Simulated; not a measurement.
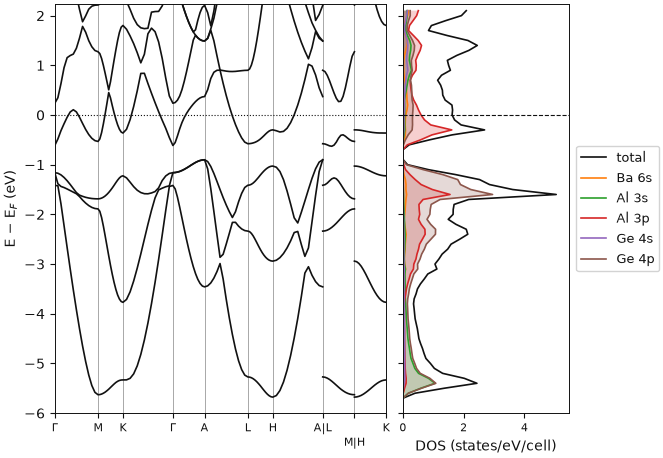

Band structure and density of states. Energies are counted from the Fermi level. The partial curves are projected on Löwdin-orthogonalised atomic shells; they sum to less than the total at higher energies, where shells without a projector contribute.

The material is BaAlGe, space group P-6m2, 3 atoms in the cell.

Level of theory: DFT PBE, scalar-relativistic, plane waves, PAW, no spin polarisation, 12×12×8 k mesh, 420 eV cutoff.

Question: Does this material conduct, going by its bands?

Answer: A metal: 1 band crosses the Fermi level along this path.

Question: What is the density of states at the Fermi level?

Answer: The density of states at the Fermi level is about 1.7 per eV and cell (mean within 0.25 eV), or 0.57 per atom.

Question: Which levels at K lie nearest to the Fermi level?

Answer: At K the nearest levels lie 0.36 eV below and 1.80 eV above the Fermi level.

Time and hardware: the PBE single point behind this (3 atoms in its input) took 1.8 min (wall time) on one thread (processor not recorded). The program was a development build.
